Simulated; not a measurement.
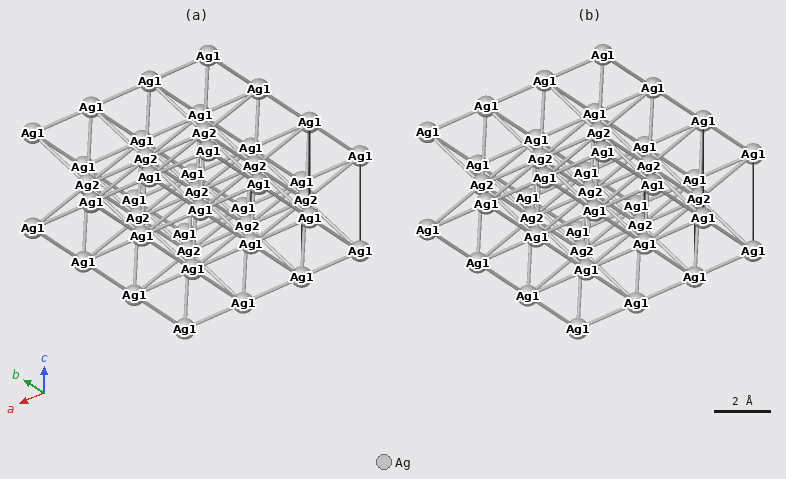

The structure of solid Ag (set up in Immm) before (left) and after (right) a relaxation, at one scale.

Style: ball-and-stick. Shown: the cell of the calculation, repeated 3 × 3 × 1 with one cell outlined, from a free direction.

Case: uniaxial strain along a of -4.5 %; b, c and atoms relaxed.

All numbers below come from an electronic-structure code, DFT PBEsol, scalar-relativistic, plane waves, PAW.

Input
```yaml
crystal:
  lattice:
    - [1.9359932582, 1.9359932582, 0.0]
    - [-2.0500242747, 2.0500242747, 0.0]
    - [0.0, 0.0, 4.1000485495]
  atoms:
    - { symbol: Ag, position: [0.0, 0.0, 0.0] }
    - { symbol: Ag, position: [0.5, 0.5, 0.5] }
basis:
  ecutwfc: 420
kpoints:
  mp_grid: { grid: [18, 18, 14] }
hamiltonian:
  xc: pbesol
scf:
  occupations: { method: gaussian, width: 0.1 }
output:
  forces: true
  stress: true
  eigenvalues: true
relax:
  adjacent_minimum: "off"
  f_tol: 0.008
  max_steps: 40
  cell: { stress_tol: 0.015, fix: [a, angles] }
```

Command:
```bash
dft run input.yaml --threads 1 --pin off --max-ram 2560MiB --backend cpu --events-out ev --progress --plain --runs-dir out
```

Question: Summarise the run.

Answer: After 3 accepted moves (4 points after the start) the energy has fallen by 2.2 meV per atom. All forces vanish by symmetry, so only the cell relaxes. The pressure goes from 3.40 to 2.21 GPa. At 1 point the geometry stayed and the basis and grid were re-selected for the new cell (energy shift of less than 0.05 meV per atom at most each time). No atom moves by more than 0.005 Å relative to the cell. Cell: a unchanged at 2.738 Å, b 2.899 → 2.864 Å (−1.2 %), c 4.100 → 4.186 Å (+2.1 %). Volume +0.9 %. Some distances before and after: Ag1–Ag1 2.899 → 2.864 Å, Ag1–Ag2 2.860 → 2.882 Å. The space group stays Immm (No. 71).

Cost: the PBEsol cell relaxation behind this (2 atoms in its input) took 59 s on one thread of Intel Xeon 6975P-C (Granite Rapids), with a peak memory of 0.75 GiB. The host was shared with other jobs. The program was a development build.
